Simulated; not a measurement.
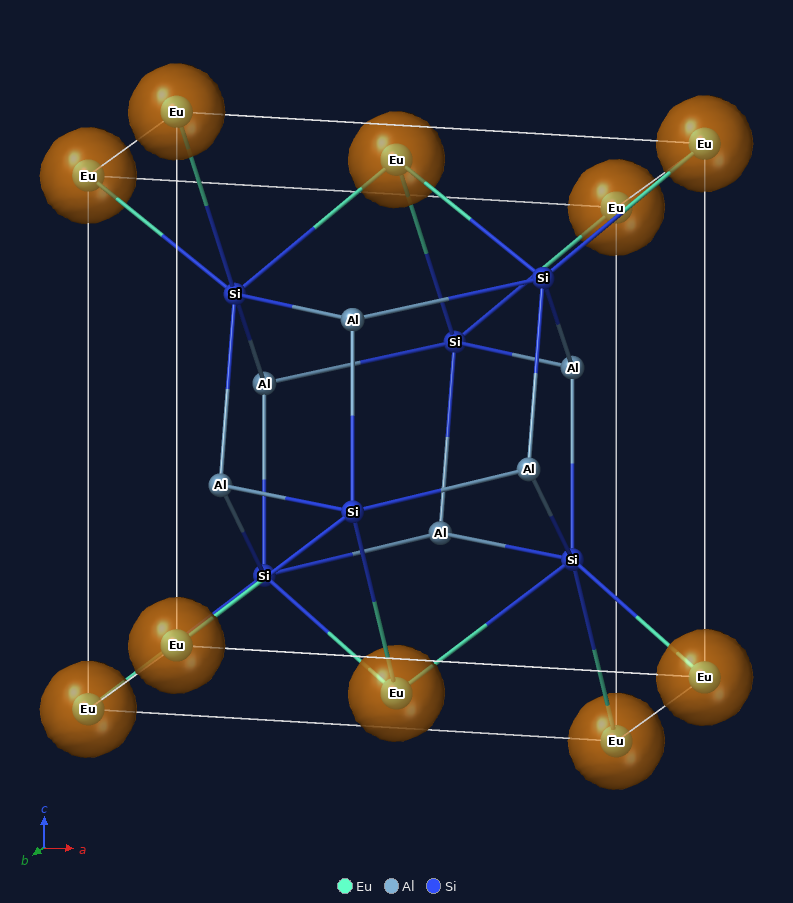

Figure. EuAl2Si2. Isosurfaces of the spin density at +1.5 (orange) and −1.5 e/Å³ (purple), seen at an oblique angle. Sticks mark near contacts.

Space group Cm; started from the EuAl2Si2 prototype; changed on purpose from its base cell (atom 5 (Si) moved 0.2 A along y); not relaxed (largest force 1.3 eV/Å); Hubbard U of 6 eV on Eu f only; spin-polarised.

Computed with an electronic-structure code, DFT PBE+U, scalar-relativistic, plane waves, PAW.

Core electrons are frozen (PAW), and the valence fields are smoothed inside the atomic spheres.

```cif
data_structure
_symmetry_space_group_name_H-M 'P 1'
_symmetry_Int_Tables_number 1
_cell_length_a 7.2739
_cell_length_b 4.1996
_cell_length_c 7.2213
_cell_angle_alpha 90.000
_cell_angle_beta 90.000
_cell_angle_gamma 90.000
_cell_volume 220.59
loop_
_atom_site_label
_atom_site_type_symbol
_atom_site_fract_x
_atom_site_fract_y
_atom_site_fract_z
_atom_site_occupancy
Eu1 Eu 0.00000 0.00000 0.00000 1
Eu2 Eu 0.50000 0.50000 0.00000 1
Al1 Al 0.33333 0.00000 0.63015 1
Al2 Al 0.83333 0.50000 0.63015 1
Al3 Al 0.16667 0.50000 0.36985 1
Al4 Al 0.66667 0.00000 0.36985 1
Si1 Si 0.33333 0.00000 0.27038 1
Si2 Si 0.83333 0.50000 0.27038 1
Si3 Si 0.19416 0.50000 0.72962 1
Si4 Si 0.69416 0.00000 0.72962 1
```

### Which atoms carry the moments, and with what signs?

The largest spin moments sit on Eu: +6.8 μB (×2) in one cell of 10 atoms: parallel main moments, as the calculation's own cell holds one site of this kind. The cell of the calculation (5 atoms) carries 7.0 μB of net spin moment. Only one sign reaches the isovalue.

Run time: the PBE+U single point behind this (5 atoms in its input) took 20 s on 4 threads of Arm Neoverse V2, with a peak memory of 0.89 GiB. Command: `dft run input.yaml --threads 4 --pin off --max-ram 7168MiB --backend cpu --events-out ev --progress --plain --runs-dir out`. The host was shared, so the time is rough. The program was a development build.
